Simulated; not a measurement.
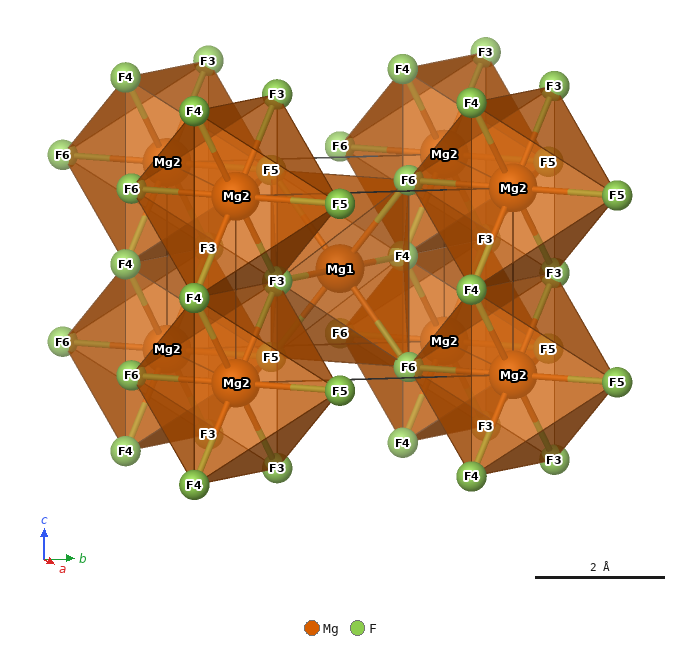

The input geometry of run A (polyhedral view of the cell of the calculation, seen slightly off an axis; polyhedra are completed across the faces of the cell; atoms are numbered from 1 in the order of the input).

# MgF2: a changed input and its effect

System: MgF2 (P4₂/mnm, 6 atoms in the cell).
Method of run A: DFT, r2SCAN, plane waves, PAW, no spin polarisation.

The structure derives from a Materials Project entry. The geometry comes from this level: r2SCAN (a point of a series of strains). Text and figures count atoms from 1; the logs count them from 0 in places.

The input, run A:
```yaml
crystal:
  lattice:
    - [4.4499650967, 0.0, 0.0]
    - [0.0, 4.4501507763, 0.0]
    - [0.0, 0.0, 2.9328293811]
  atoms:
    - { symbol: Mg, position: [0.5, 0.5, 0.5] }
    - { symbol: Mg, position: [0.0, 0.0, 0.0] }
    - { symbol: F, position: [0.8010838973, 0.198800247, 0.5] }
    - { symbol: F, position: [0.1989161027, 0.801199753, 0.5] }
    - { symbol: F, position: [0.3010838973, 0.301199753, 0.0] }
    - { symbol: F, position: [0.6989161027, 0.698800247, 0.0] }
kpoints:
  mp_grid: { grid: [6, 6, 8] }
  band_path:
    path:
      - [0.0, 0.0, 0.0]
      - [0.0, 0.5000104313, 0.0]
      - [0.4999895687, 0.5000104313, 0.0]
      - [0.0, 0.0, 0.5]
      - [0.0, 0.5000104313, 0.5]
      - [0.4999895687, 0.5000104313, 0.5]
    npoints: 1
hamiltonian:
  xc: r2scan
scf:
  occupations: { method: fixed }
  n_extra_bands: 5
output:
  forces: true
  stress: true
  eigenvalues: true
  write_density: true
  write_potential: true
  elf: true
  volumetric_format: npy
```

Launched with:
```bash
dft run input.yaml --threads 4 --pin off --max-ram 4608MiB --backend cpu --events-out ev --progress --plain --runs-dir out
```

Hardware: 4 threads of Intel Xeon @ 2.70GHz, 189 GiB of memory available, shared host.

Output, shortened to warnings, some set-up lines, iterations and results (run A):
```
Basis set: ecut = 500 eV, 1471 PW (Γ), exchange–correlation on 144×144×96 points (64 copies of the dense FFT grid, shifted against one another)
Symmetry: 8 space group operations
k-points: 80 of 288
Initial density: superposition of atomic densities (neutral atoms: chi_scale 0, normalization atom), corrected by the library's trained network
[...]
SCF iter   1: F=—  HF=-7102.803076 eV  |F-HF|=—  |Δ(HF+E_count)|=         —  Δρ=8.75e-3  dr2=2.64e-2  dr2_τ=1.74e-1  ethr=1.77e-3  ⟨swp⟩=4.9  Hψ=9462  notcnv=0  defer=232
SCF iter   2: F=—  HF=-7102.944200 eV  |F-HF|=—  |Δ(HF+E_count)|=   1.41e-1  Δρ=4.14e-3  dr2=4.40e-3  dr2_τ=7.85e-4  ethr=5.50e-5  ⟨swp⟩=3.0  Hψ=5224  notcnv=0  defer=237
SCF iter   3: F=—  HF=-7102.944403 eV  |F-HF|=—  |Δ(HF+E_count)|=   2.02e-4  Δρ=1.10e-3  dr2=3.80e-4  dr2_τ=5.52e-5  ethr=9.18e-6  ⟨swp⟩=2.0  Hψ=4031  notcnv=0  defer=237
SCF iter   4: F=—  HF=-7102.944384 eV  |F-HF|=—  |Δ(HF+E_count)|=   1.84e-5  Δρ=2.51e-4  dr2=1.32e-5  dr2_τ=3.21e-6  ethr=7.92e-7  ⟨swp⟩=2.5  Hψ=3757  notcnv=0  defer=237
SCF iter   5: F=—  HF=-7102.944385 eV  |F-HF|=—  |Δ(HF+E_count)|=   1.14e-6  Δρ=4.67e-5  dr2=6.32e-7  dr2_τ=2.55e-7  ethr=2.76e-8  ⟨swp⟩=2.0  Hψ=3431  notcnv=0  defer=85
SCF iter   6: F=-7102.944386 eV  HF=-7102.944386 eV  |F-HF|=1.42e-8  |Δ(HF+E_count)|=   5.86e-7  Δρ=7.84e-6  dr2=1.38e-8  dr2_τ=6.51e-9  ethr=2.08e-10  ⟨swp⟩=14.4  Hψ=18716  …
SCF 1 converged in 6 iterations: F = -7102.944386 eV  dr2 = 1.38e-8
NSCF: frozen V_eff on 6 k-points
SCF converged after 6 iterations
Free energy (F): -7102.944386 eV
Harris-Foulkes:  -7102.944386 eV  (|F-HF|=1.42e-8)
Internal energy: -7102.944386 eV  (E = F + TS)
E sigma→0 (E₀):  -7102.944386 eV
Fermi energy:    2.987755 eV
--- Per-component energies (eV) ---
  E_band       = -818.999439
  E_kinetic    = 999.933318
  E_local      = -5106.105188  (includes V_loc(G=0)·N_el)
  E_nonlocal   = 482.867239
  E_hartree    = 1840.310213
  E_xc         = -377.460435
  E_vxc        = -552.210634  (∫ρ·V_xc dr)
  E_paw        = -1405.496212  (= ΣΔE_a)
  E_vpaw       = -363.689237  (= ΣTr[D̂ρ^β])
  E_aug_tail   = 0.004230  (compensation charges beyond the density's cutoff)
  E_vtau       = 39.578423  (kinetic-family band-sum trace: ∫τ·v_τ [+ j·A + Jᵃ·Aᵃ] dr)
  E_ewald      = -3536.819569
  E_core_change = -0.177982  (= ΣΔE_core)
  E_smearing   = -0.000000  (= −TS)
  E_closure    = 0.000000  (closes the sum)
  Σ components = -7102.944386   (vs F -7102.944386, Δ=0.00e0)
--- Forces (eV/Å), atoms counted from 1 ---
  atom   1  Mg     0.00000000     0.00000000    -0.00000000
  atom   2  Mg     0.00000000     0.00000000    -0.00000000
  atom   3  F     -0.00005524    -0.00015405    -0.00000000
  atom   4  F      0.00005524     0.00015405     0.00000000
  atom   5  F     -0.00005524     0.00015405     0.00000000
  atom   6  F      0.00005524    -0.00015405    -0.00000000
  max |Σ_I F_I| component: 2.17e-19 eV/Å
--- Stress (GPa, compression-positive) ---
       14.949756       0.000000       0.000000
        0.000000      14.953129       0.000000
        0.000000       0.000000      16.099922
  P = ⅓ Tr σ = 15.3343 GPa (153.343 kbar)
```

For run B the input was changed thus:
```diff
-  xc: r2scan
+  xc: pbe
-  occupations: { method: fixed }
+  occupations: { method: fermi_dirac, width: 0.02 }
```

Predict how the results change.

The total energies belong to different methods, so their difference says nothing on which is more stable or more accurate. The gap on the mesh goes from 8.92 to 7.98 eV. The pressure goes from 15.33 to 21.18 GPa. The largest force goes from 0.000 to 0.024 eV/Å. The functional changes from r2SCAN to PBE. The number of SCF iterations is the same. The default cutoff goes from 500 to 420 eV with the change. The plane waves at Γ go from 1471 to 1145. On the same kind of shared host run B took about 0.45 times as long.

Output, shortened to warnings, some set-up lines, iterations and results (run B):
```
Basis set: ecut = 420 eV, 1145 PW (Γ), exchange–correlation on 60×60×40 points (8 copies of the dense FFT grid, shifted against one another)
Symmetry: 8 space group operations
k-points: 80 of 288
Initial density: superposition of atomic densities (neutral atoms: chi_scale 0, normalization atom), corrected by the library's trained network
[...]
SCF iter   1: F=—  HF=-7090.527281 eV  |F-HF|=—  |Δ(HF+E_count)|=         —  Δρ=9.23e-4  dr2=1.61e-4  ethr=1.77e-3  ⟨swp⟩=6.2  Hψ=10573  notcnv=0
SCF iter   2: F=—  HF=-7090.527363 eV  |F-HF|=—  |Δ(HF+E_count)|=   8.21e-5  Δρ=5.53e-4  dr2=6.83e-5  ethr=3.36e-7  ⟨swp⟩=2.5  Hψ=5119  notcnv=0  defer=7
SCF iter   3: F=—  HF=-7090.528124 eV  |F-HF|=—  |Δ(HF+E_count)|=   7.60e-4  Δρ=2.40e-4  dr2=1.93e-5  ethr=1.42e-7  ⟨swp⟩=2.0  Hψ=3508  notcnv=0  defer=7
SCF iter   4: F=—  HF=-7090.528165 eV  |F-HF|=—  |Δ(HF+E_count)|=   4.17e-5  Δρ=5.46e-5  dr2=1.08e-6  ethr=4.02e-8  ⟨swp⟩=2.0  Hψ=4160  notcnv=0  defer=7
SCF iter   5: F=—  HF=-7090.528165 eV  |F-HF|=—  |Δ(HF+E_count)|=   9.28e-8  Δρ=3.82e-5  dr2=4.65e-7  ethr=2.25e-9  ⟨swp⟩=2.0  Hψ=4160  notcnv=0  defer=7
SCF iter   6: F=-7090.528165 eV  HF=-7090.528165 eV  |F-HF|=1.92e-9  |Δ(HF+E_count)|=   1.20e-7  Δρ=5.21e-6  dr2=8.38e-9  ethr=2.08e-10  ⟨swp⟩=9.2  Hψ=16733  notcnv=0
SCF 1 converged in 6 iterations: F = -7090.528165 eV  dr2 = 8.38e-9
NSCF: frozen V_eff on 6 k-points
SCF converged after 6 iterations
Free energy (F): -7090.528165 eV
Harris-Foulkes:  -7090.528165 eV  (|F-HF|=1.92e-9)
Internal energy: -7090.528165 eV  (E = F + TS)
E sigma→0 (E₀):  -7090.528165 eV
Fermi energy:    7.659133 eV
--- Per-component energies (eV) ---
  E_band       = -759.115836
  E_kinetic    = 994.969611
  E_local      = -5097.529856  (includes V_loc(G=0)·N_el)
  E_nonlocal   = 484.901936
  E_hartree    = 1834.528456
  E_xc         = -382.962211
  E_vxc        = -491.632808  (∫ρ·V_xc dr)
  E_paw        = -1387.624751  (= ΣΔE_a)
  E_vpaw       = -318.885648  (= ΣTr[D̂ρ^β])
  E_aug_tail   = 0.008218  (compensation charges beyond the density's cutoff)
  E_ewald      = -3536.819569
  E_smearing   = -0.000000  (= −TS)
  E_closure    = -0.000000  (closes the sum)
  Σ components = -7090.528165   (vs F -7090.528165, Δ=0.00e0)
--- Forces (eV/Å), atoms counted from 1 ---
  atom   1  Mg     0.00000000     0.00000000    -0.00000000
  atom   2  Mg     0.00000000     0.00000000    -0.00000000
  atom   3  F     -0.01711949     0.01681956     0.00000000
  atom   4  F      0.01711949    -0.01681956    -0.00000000
  atom   5  F     -0.01711949    -0.01681956     0.00000000
  atom   6  F      0.01711949     0.01681956    -0.00000000
  max |Σ_I F_I| component: 3.47e-18 eV/Å
--- Stress (GPa, compression-positive) ---
       20.593705       0.000000       0.000000
        0.000000      20.597140       0.000000
        0.000000       0.000000      22.347802
  P = ⅓ Tr σ = 21.1795 GPa (211.795 kbar)
```

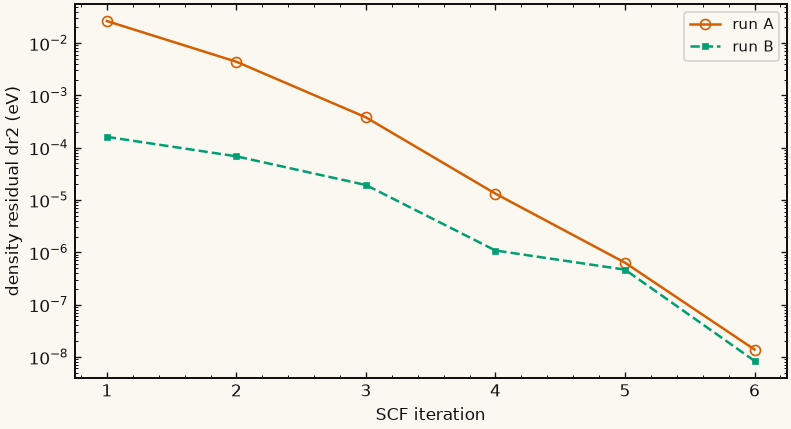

Convergence of the two runs: density residual dr2 against the SCF iteration. Run A takes 6 iterations in all, and run B takes 6.

The two runs side by side:

| quantity | run A | run B |
| --- | --- | --- |
| outcome | converged | converged |
| free energy per atom (eV) | −1183.8241 | −1181.7547 |
| gap on the mesh (eV) | 8.92 | 7.98 |
| pressure (GPa) | 15.33 | 21.18 |
| largest force (eV/Å) | 0.000 | 0.024 |
| SCF iterations | 6 | 6 |
| irreducible k-points | 80 | 80 |
| plane waves at Γ | 1471 | 1145 |
| wall time (shared host) | 7.2 s | 3.3 s |

For run A: The cell is under a pressure of 15.3 GPa at this level, so it is not at its volume of zero pressure. For run B: The cell is under a pressure of 21 GPa at this level, so it is not at its volume of zero pressure.
